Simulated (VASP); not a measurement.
**ZrO$_{2}$: a changed input and its effect**

System: ZrO$_{2}$ (P4₂/nmc, 6 atoms in the cell).
Method of run 1: Kohn-Sham DFT of a periodic cell, PBE, VASP PAW PBE potentials, recommended, no spin polarisation (VASP 6.6.1).

The structure derives from an entry of the Crystallography Open Database. 

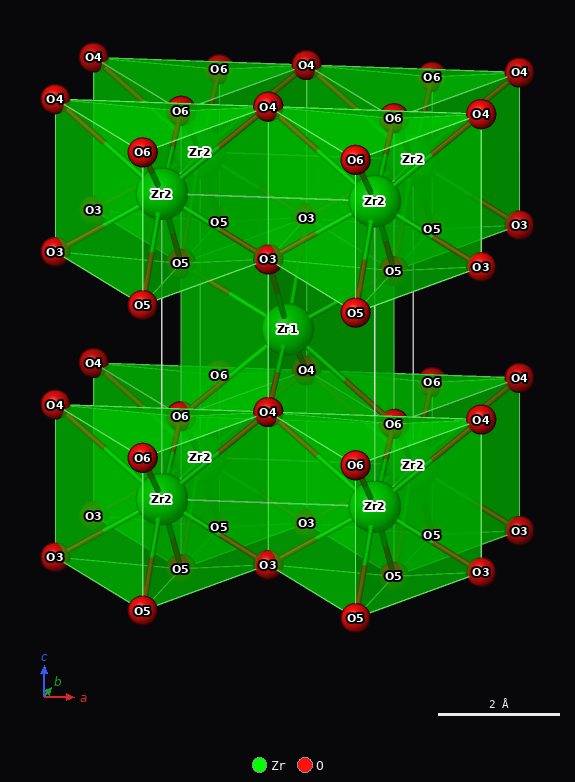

Figure 1. The structure as given in the input (polyhedral view of the cell of the calculation, seen slightly off an axis; polyhedra are completed across the faces of the cell; atoms are numbered from 1 in the order of the input).

INCAR, run 1:
```
PREC = Accurate
ENCUT = 900
EDIFF = 1E-8
ISMEAR = 0
SIGMA = 0.05
LREAL = False
LASPH = True
NELM = 100
ALGO = Normal
ISIF = 2
LWAVE = False
LCHARG = False
GGA = PE
ADDGRID = False
```

KPOINTS, run 1:
```
Automatic mesh
0
Gamma
  9 9 7
```

POSCAR, run 1:
```
ZrO2
1.0
    3.5961000000      0.0000000000      0.0000000000
    0.0000000000      3.5961000000      0.0000000000
    0.0000000000      0.0000000000      5.1770000000
Zr O
2 4
Direct
    0.5000000000      0.5000000000      0.5000000000
    0.0000000000      0.0000000000      0.0000000000
    0.5000000000      0.0000000000      0.7970000000
    0.5000000000      0.0000000000      0.2970000000
    0.0000000000      0.5000000000      0.7030000000
    0.0000000000      0.5000000000      0.2030000000
```

Command:
```bash
cat potpaw_PBE.64/Zr_sv/POTCAR potpaw_PBE.64/O/POTCAR > POTCAR
mpirun -np 1 vasp_std > vasp.out
```

Hardware: 1 thread of Intel Xeon (Granite Rapids), 176 GiB of memory available, shared host.

OSZICAR and lines of OUTCAR (run 1):
```
N       E                     dE             d eps       ncg     rms          rms(c)
DAV:   1     0.618638881725E+03    0.61864E+03   -0.38020E+04  3360   0.270E+03
DAV:   2    -0.199753161440E+02   -0.63861E+03   -0.61911E+03  4156   0.558E+02
DAV:   3    -0.675034090153E+02   -0.47528E+02   -0.47316E+02  4960   0.145E+02
DAV:   4    -0.695154526051E+02   -0.20120E+01   -0.20107E+01  4844   0.256E+01
DAV:   5    -0.695749324675E+02   -0.59480E-01   -0.59473E-01  4244   0.345E+00    0.364E+01
DAV:   6    -0.572396308427E+02    0.12335E+02   -0.69403E+01  3972   0.544E+01    0.157E+01
DAV:   7    -0.573459415349E+02   -0.10631E+00   -0.46759E+00  4680   0.135E+01    0.828E+00
DAV:   8    -0.573246259624E+02    0.21316E-01   -0.37250E-01  3932   0.472E+00    0.114E+00
DAV:   9    -0.573237475683E+02    0.87839E-03   -0.78253E-02  4016   0.154E+00    0.481E-01
DAV:  10    -0.573246509656E+02   -0.90340E-03   -0.22202E-02  3772   0.115E+00    0.272E-01
DAV:  11    -0.573244793547E+02    0.17161E-03   -0.44715E-03  3616   0.477E-01    0.155E-01
DAV:  12    -0.573244183685E+02    0.60986E-04   -0.45763E-04  3748   0.150E-01    0.264E-02
DAV:  13    -0.573244229927E+02   -0.46242E-05   -0.41629E-05  4648   0.458E-02    0.137E-02
DAV:  14    -0.573244235218E+02   -0.52904E-06   -0.19603E-06  4140   0.821E-03    0.388E-03
DAV:  15    -0.573244235294E+02   -0.76034E-08   -0.25475E-07  3844   0.342E-03    0.496E-04
DAV:  16    -0.573244235619E+02   -0.32530E-07   -0.18311E-08  2800   0.734E-04    0.552E-04
DAV:  17    -0.573244235454E+02    0.16505E-07   -0.26715E-08  2548   0.889E-04    0.130E-04
DAV:  18    -0.573244235475E+02   -0.21209E-08   -0.26242E-09  1696   0.365E-04
   1 F= -.57324424E+02 E0= -.57324424E+02  d E =-.240519E-12
[... from OUTCAR:]
  free energy    TOTEN  =       -57.32442355 eV
  energy without entropy =      -57.32442355  energy(sigma->0) =      -57.32442355
 E-fermi :   6.6885     XC(G=0): -11.6898     alpha+bet :-15.5596
  free  energy   TOTEN  =       -57.3244235475 eV
  energy  without entropy=      -57.3244235475  energy(sigma->0) =      -57.32442355
```

The input of run 2 differs as follows (lines with − go, lines with + come):
```diff
-ENCUT = 900
-EDIFF = 1E-8
+ENCUT = 250
+EDIFF = 1E-7
-  9 9 7
+  8 8 6
```

Predict how the results change.

The free energy of run 2 is 267.4 meV per atom lower, which comes mainly from the change of cutoff or grids; a solver setting shouldn't move a converged energy. The pressure goes from 5.78 to −90.39 GPa. The largest force goes from 0.024 to 0.091 eV/Å. The lower cutoff gives the lower pressure, as an incomplete plane-wave basis does (Pulay stress). The SCF takes 16 iterations against 18. The plane waves at Γ go from 4153.0 to 618.0. On the same kind of shared host run 2 took about 0.17 times as long.

OSZICAR and lines of OUTCAR (run 2):
```
N       E                     dE             d eps       ncg     rms          rms(c)
DAV:   1     0.280063179722E+03    0.28006E+03   -0.18664E+04  3424   0.103E+03
DAV:   2    -0.498729266921E+02   -0.32994E+03   -0.32013E+03  4536   0.340E+02
DAV:   3    -0.666712119860E+02   -0.16798E+02   -0.16752E+02  4920   0.724E+01
DAV:   4    -0.674381642114E+02   -0.76695E+00   -0.76649E+00  4708   0.126E+01
DAV:   5    -0.674474227206E+02   -0.92585E-02   -0.92575E-02  4276   0.162E+00    0.370E+01
DAV:   6    -0.592250118556E+02    0.82224E+01   -0.33229E+01  3716   0.381E+01    0.167E+01
DAV:   7    -0.590025998991E+02    0.22241E+00   -0.30679E+00  5200   0.918E+00    0.676E+00
DAV:   8    -0.589338979299E+02    0.68702E-01   -0.29951E-01  3612   0.359E+00    0.130E+00
DAV:   9    -0.589288654579E+02    0.50325E-02   -0.71126E-02  4300   0.144E+00    0.526E-01
DAV:  10    -0.589288903411E+02   -0.24883E-04   -0.21471E-02  3704   0.108E+00    0.300E-01
DAV:  11    -0.589285419225E+02    0.34842E-03   -0.32535E-03  3640   0.402E-01    0.727E-02
DAV:  12    -0.589285833679E+02   -0.41445E-04   -0.18420E-04  3980   0.877E-02    0.184E-02
DAV:  13    -0.589285791580E+02    0.42099E-05   -0.33991E-05  4176   0.288E-02    0.283E-03
DAV:  14    -0.589285799901E+02   -0.83213E-06   -0.12446E-06  3728   0.645E-03    0.290E-03
DAV:  15    -0.589285800904E+02   -0.10029E-06   -0.42306E-07  3076   0.367E-03    0.464E-04
DAV:  16    -0.589285800860E+02    0.44383E-08   -0.49511E-08  1788   0.143E-03
   1 F= -.58928580E+02 E0= -.58928580E+02  d E =-.291153E-23
[... from OUTCAR:]
  free energy    TOTEN  =       -58.92858009 eV
  energy without entropy =      -58.92858009  energy(sigma->0) =      -58.92858009
 E-fermi :   6.8329     XC(G=0): -11.6909     alpha+bet :-15.5596
  free  energy   TOTEN  =       -58.9285800860 eV
  energy  without entropy=      -58.9285800860  energy(sigma->0) =      -58.92858009
```

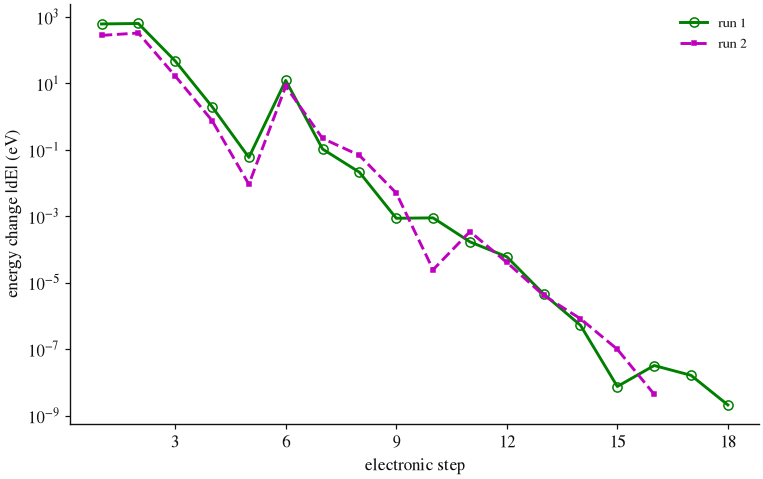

Figure 2. Convergence of the two runs: energy change |dE| against the electronic step. Run 1 takes 18 steps in all, and run 2 takes 16.

The two runs side by side:

```csv
quantity,run 1,run 2
outcome,converged,converged
free energy per atom (eV),−9.5541,−9.8214
gap on the mesh (eV),4.01,4.00
pressure (GPa),5.78,−90.39
largest force (eV/Å),0.024,0.091
SCF iterations,18,16
irreducible k-points,60,60
plane waves at Γ,4153,618
```

For run 1: The cell is under a pressure of 5.8 GPa at this level, so it is not at its volume of zero pressure. For run 2: The settings depart from the standard set-up of this series, which can bear on the numbers.

Cost: of two timed runs behind this (PBE single point; inputs of 6 atoms), the shorter took 19 s of wall time and the longer 1.9 min, on one MPI rank of Intel Xeon 6975P-C (Granite Rapids). The machines were shared, so the times are rough.
